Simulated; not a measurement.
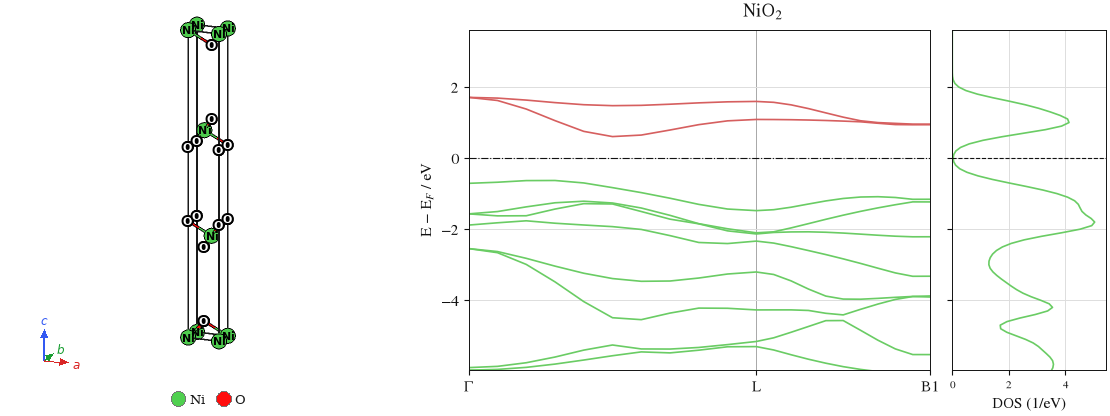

Band structure and density of states, beside the structure. Energies are counted from the Fermi level. The DOS curve is built from the levels of the k mesh with Gaussians 0.55 eV wide, which also blur the band edges; ripples of that width can come from the mesh.

The material is NiO₂, space group R-3m, 3 atoms in the primitive cell; a = 2.804 Å, c = 20.923 Å (hexagonal axes).

Computed with an electronic-structure code: LDA, all-electron LAPW, collinear spin, ferromagnetic start that ends with little or no moment, no spin-orbit coupling, 11×11×11 k mesh, Fermi-Dirac smearing of 0.05 eV.

### Read off the fundamental gap and say whether it is direct.

A semiconductor. The gap along this path is 1.23 eV and indirect, from the valence-band top between Γ and L to the conduction-band bottom between Γ and L; the smallest direct gap is 1.44 eV, between Γ and L. At Γ the top valence band lies only 0.08 eV lower.

### Where is the tallest peak of the filled states in the window?

Within the window shown, the tallest peak of the filled states lies 1.2 eV under the valence-band top, at about 5 states per eV and cell.

### How much do the top valence band and the lowest conduction band disperse along the path?

The top valence band spans 0.8 eV and the lowest conduction band 1.1 eV.

### What are the direct gaps at B1, Γ and L?

The direct gaps are 2.10 eV at B1, 2.42 eV at Γ and 2.56 eV at L.

LDA, GGA and most meta-GGA functionals understate gaps. The cell is at −8 GPa in this functional. The cell comes from a database of computed structures, and whether it is the stable form of this composition wasn't checked. In reduced coordinates of the cell that was run, L is (0.5, 0, 0) and B1 is (0.5, 0.176, −0.176).

Time and hardware: a run of the LDA band structure behind this (3 atoms in its input) needed 2.5 min of wall time on 4 threads of Intel Xeon at 2.5 GHz (Skylake/Cascade Lake). Launch command: `dft run input.yaml --threads 4 --pin off --max-ram 12288MiB --backend cpu --events-out ev --progress --plain --runs-dir out`. The host was shared, so the time is rough. The program was a development build.
